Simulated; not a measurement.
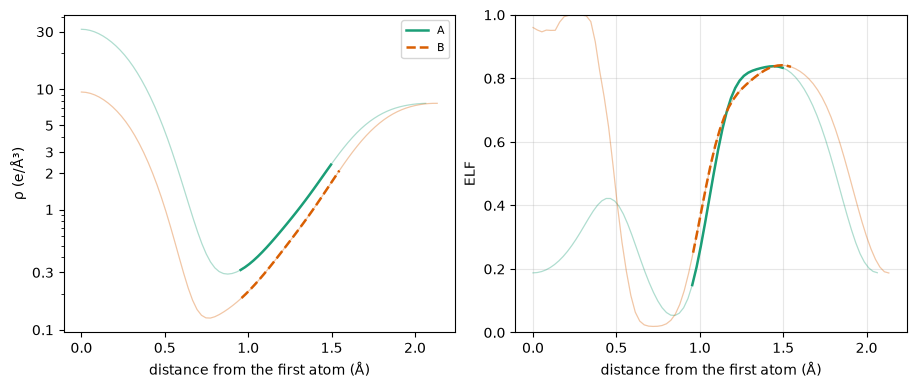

Figure 1: LiMg₇O₈ (cell charge −1, with a compensating background) (cell with a defect). Valence charge density (pseudo) and electron localisation function along straight lines between neighbouring atoms. Thin, pale parts lie inside the atomic spheres.

These are results of DFT HSE06, scalar-relativistic, plane waves, PAW, not measurements.

In a PAW calculation such maps are meaningful between the atoms, not at the nuclei.

Question: Which curve belongs to which contact (Li–O and Mg–O)? The first atom named is at distance zero.

Answer: Curve A: Mg–O (2.06 Å): the density is about 0.38 e/Å³ at the midpoint; the ELF peaks at about 0.85 in the valence shell of O, 0.6 Å from its nucleus, and is about 0.35 at the midpoint (a closed-shell, largely ionic contact). Curve B: Li–O (2.13 Å): ρ is about 0.26 e/Å³ halfway; the ELF peaks at about 0.85 in the valence shell of O, 0.6 Å from its nucleus, and falls to about 0 next to Li: an ionic contact with no shared pair.

The HSE06 relaxation behind this (16 atoms in its input) took 92 s on 8 threads of Intel Xeon at 2.1 GHz (Emerald Rapids), with a peak memory of 1.7 GiB. The host was shared, and the program was a development build.
